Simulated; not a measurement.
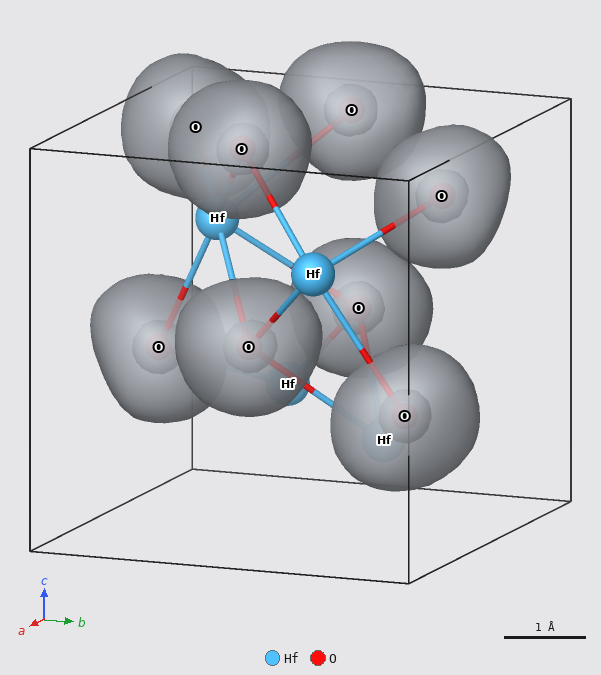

HfO₂. Isosurface of the electron localisation function at 0.65 (grey), seen slightly off an axis. Only the valence region is drawn (cores and ρ < 0.01 e/Å³ removed). Sticks mark near contacts.

Space group Pca2₁; a cell that goes back to a database of computed crystals (as listed there, or changed since), not necessarily the ambient phase.

All numbers below come from an electronic-structure code, DFT PBE, spin-orbit coupling, plane waves, PAW.

```yaml
crystal:
  lattice:
    - [5.29380, 0.00000, 0.00000]
    - [0.00000, 5.06923, 0.00000]
    - [0.00000, 0.00000, 5.10096]
  atoms:
    - { symbol: Hf, position: [0.03262, 0.26629, 0.23999] }
    - { symbol: Hf, position: [0.46738, 0.26629, 0.73999] }
    - { symbol: Hf, position: [0.53262, 0.73371, 0.23999] }
    - { symbol: Hf, position: [0.96738, 0.73371, 0.73999] }
    - { symbol: O, position: [0.36539, 0.06760, 0.38315] }
    - { symbol: O, position: [0.13461, 0.06760, 0.88315] }
    - { symbol: O, position: [0.72918, 0.46281, 0.48986] }
    - { symbol: O, position: [0.77082, 0.46281, 0.98986] }
    - { symbol: O, position: [0.27082, 0.53719, 0.98986] }
    - { symbol: O, position: [0.22918, 0.53719, 0.48986] }
    - { symbol: O, position: [0.86539, 0.93240, 0.38315] }
    - { symbol: O, position: [0.63461, 0.93240, 0.88315] }
```

**Where are the electrons localised?**

The surface consists of eight regions wrapped around O (the valence shell of each), counted in one cell of 12 atoms. Regions shared between cells count once.

Values along some short contacts:
Hf–O (2.04 Å): the ELF peaks at about 0.85 in the valence shell of O, 0.6 Å from its nucleus, and drops to about 0.20 between the two atoms: no localised pair shows between them. Hf–O (2.13 Å): the ELF peaks at about 0.85 in the valence shell of O, 0.6 Å from its nucleus, and drops to about 0.20 between the two atoms; no shared electron pair shows on this line.

**Metal or insulator at this level of theory?**

It is gapped, with a Kohn–Sham gap of 4.3 eV on the k-point mesh (the band edges may lie off the mesh, which would make the gap smaller).

The PBE single point with spin-orbit coupling behind this (12 atoms in its input) took 5.4 min of wall time on 4 threads of Intel Xeon at 2.7 GHz, with a peak memory of 4.5 GiB. Launch command: `dft run input.yaml --threads 4 --pin off --max-ram 10240MiB --backend cpu --events-out ev --progress --plain --runs-dir out`. The host was shared, so the time is rough. The program was a development build.
